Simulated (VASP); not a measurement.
System: fluorite-type PbF2, space group Fm-3m, 3 atoms in the primitive cell.

Space group Fm-3m (No. 225). a = 5.995 Å, b = 5.995 Å, c = 5.995 Å, α = 90.00°, β = 90.00°, γ = 90.00°
```tsv
atom	site	symmetry	x	y	z
Pb	4a	m-3m	0.0000	0.0000	0.0000
F	8c	-43m	0.2500	0.7500	0.7500
```

Level of theory: PBE, VASP PAW PBE potentials, release 64 (Pb_d, F), no spin polarisation, no spin-orbit coupling, 10×10×10 k mesh, 520 eV cutoff, Gaussian smearing of 1 eV; code VASP.

What does the calculation give for the electronic structure? The path is Γ–X–W–K–Γ–L–U–W–L–K|U–X.

The bands leave a gap. The gap along this path is 4.42 eV and indirect, from the valence-band top at W to the conduction-band bottom at X; the smallest direct gap is 4.56 eV, at X. At L the top valence band lies only 0.01 eV lower. The top valence level at W is a single band, not degenerate (spin aside). The direct gaps are 5.32 eV at K, 5.32 eV at U and 5.04 eV at L. Within the window shown, the tallest peak of the filled states lies 1.7 eV under the valence-band top, at about 6.3 states per eV and cell.

Spin-orbit coupling is left out, which matters for Pb. The cell was derived from a database entry in an earlier step, so it needn't be the measured one.

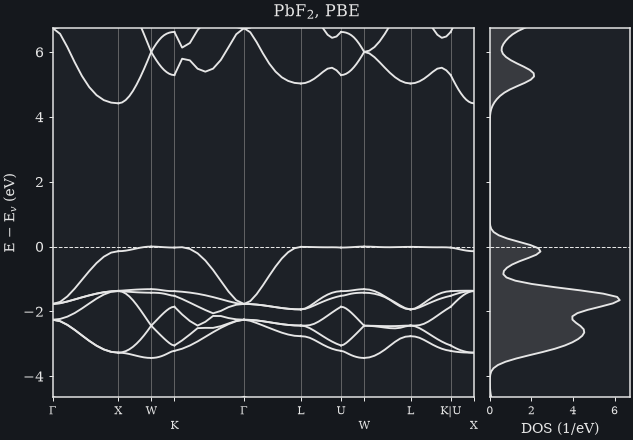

Band structure and density of states. Energies are counted from the top of the valence band. The DOS curve is built from the levels of the k mesh with Gaussians 0.55 eV wide, which also blur the band edges; ripples of that width can come from the mesh.

Run time: the PBE band structure behind this (3 atoms in its input) took 38 s (wall time) on one MPI rank of Intel Xeon 6975P-C (Granite Rapids). Command: `mpirun -np 1 vasp_std > vasp.out`. The host was shared with other jobs, which can slow a run.
